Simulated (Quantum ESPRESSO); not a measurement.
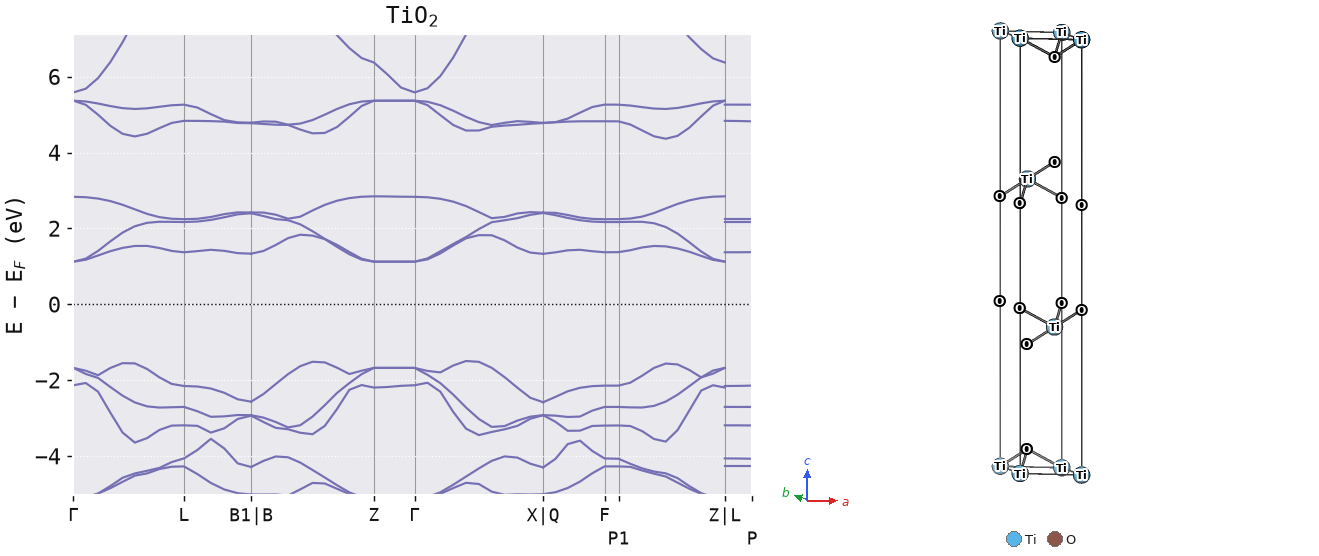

Band structure, beside the structure. Energies are counted from the Fermi level. The path has few k points, so lines between them are rough.

Calculation on TiO2, space group R-3m, 3 atoms in the primitive cell; a = 2.995 Å, c = 20.945 Å (hexagonal axes).

Level of theory: LDA, GBRV 1.5 LDA, no spin polarisation, no spin-orbit coupling, 6×6×6 k mesh, 612 eV cutoff, Fermi-Dirac smearing of 0.05 eV; code Quantum ESPRESSO 7.5.

### Is there a gap? Give its size, its kind and where the band edges lie.

The bands leave a gap. The gap along this path is 2.62 eV and indirect, from the valence-band top between Γ and X to the conduction-band bottom at Γ; the smallest direct gap is 2.80 eV, at Γ.

### How much do the top valence band and the lowest conduction band disperse along the path?

The top valence band spans 1.1 eV and the lowest conduction band 0.7 eV.

### What are the direct gaps at Γ, P and Z?

The direct gaps are 2.80 eV at Γ, 3.52 eV at P and 2.80 eV at Z.

LDA, GGA and most meta-GGA functionals understate gaps. The cell is at −7 GPa in this functional. The usual form of TiO2 is rutile or anatase. In reduced coordinates of the cell that was run, L is (0.5, 0, 0), B1 is (0.5, 0.177, −0.177), B is (0.823, 0.5, 0.177), Z is (0.5, 0.5, 0.5), X is (0.338, 0, −0.338), Q is (0.662, 0.338, 0), F is (0.5, 0.5, 0), P1 is (0.662, 0.662, 0.177) and P is (0.823, 0.338, 0.338).

A run of the Quantum ESPRESSO calculation behind this (3 atoms in its input) took 18 min of wall time on one thread of Arm Neoverse V1. The host was shared, so the time is rough.
